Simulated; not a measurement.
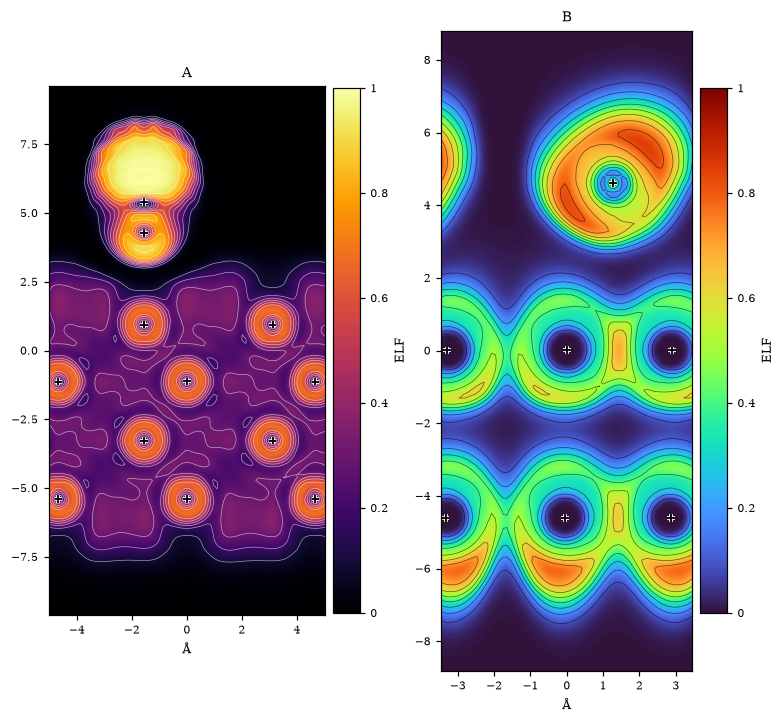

The electron localisation function of 2 systems, each on a plane through atoms (crosses mark nuclei in the plane).

These are results of DFT PBE+D3(BJ), scalar-relativistic, plane waves, PAW, not measurements.

System 1: Sb16HI (slab), the (100) plane of the calculation cell, a cut from vacuum to vacuum. Relaxed with some atoms held in place (force components of up to 1.0 eV/Å remain on those).

```
Sb I H
1.0
     8.89356    0.00000    0.00000
     0.24372    6.19714    0.00000
     0.00000    0.00000   26.21041
Sb I H
16 1 1
Direct
  0.01380 0.26380 0.30522
  0.51380 0.26380 0.30522
  0.98620 0.73620 0.30522
  0.48620 0.73620 0.30522
  0.76380 0.76380 0.38769
  0.26380 0.76380 0.38769
  0.73620 0.23620 0.38769
  0.23620 0.23620 0.38769
  0.50309 0.27289 0.48178
  0.00147 0.27021 0.47845
  0.49879 0.74105 0.48111
  0.99019 0.73675 0.47989
  0.25132 0.78188 0.55172
  0.75205 0.76990 0.55460
  0.24144 0.24728 0.55230
  0.75226 0.24068 0.55314
  0.49044 0.47968 0.65682
  0.37828 0.64312 0.61704
```

System 2: Ru16CO (slab), the (110) plane of the calculation cell, a cut from vacuum to vacuum. Relaxed with some atoms held in place (force components of up to 0.6 eV/Å remain on those); computed without spin polarisation.

```
CELL_PARAMETERS angstrom
5.39519 0.00000 0.00000
-2.69759 4.67237 0.00000
0.00000 0.00000 25.54873
ATOMIC_POSITIONS crystal
Ru 0.33333 0.16667 0.31313
Ru 0.33333 0.66667 0.31313
Ru 0.83333 0.16667 0.31313
Ru 0.83333 0.66667 0.31313
Ru 0.16667 0.33333 0.39661
Ru 0.16667 0.83333 0.39661
Ru 0.66667 0.33333 0.39661
Ru 0.66667 0.83333 0.39661
Ru 0.33362 0.16638 0.48069
Ru 0.33362 0.66725 0.48069
Ru 0.83275 0.16638 0.48069
Ru 0.83333 0.66667 0.48046
Ru 0.16667 0.33333 0.56156
Ru 0.16629 0.83314 0.56156
Ru 0.66686 0.33371 0.56156
Ru 0.66686 0.83314 0.56156
C 0.16667 0.33333 0.73618
O 0.16667 0.33333 0.69173
```

Match each panel to its system.

Answer. Panel A is system 2, Ru16CO: the plane holds Ru, C and O. C–O (1.14 Å): the ELF peaks at about 0.85 between the atoms. Panel B is system 1, Sb16HI: the plane holds Sb and I. Sb–Sb (2.90 Å): the ELF peaks at about 0.70 between the atoms.

Of two timed runs behind this (PBE+D3(BJ) relaxation; inputs of 18 atoms), the shorter took 83 s of wall time and the longer 15 min, on 4 threads of Arm Neoverse V2. Launch command: `dft run input.yaml --threads 4 --pin off --max-ram 10240MiB --backend cpu --events-out ev --progress --plain --runs-dir out`. The hosts were shared, so the times are rough. The program was a development build.
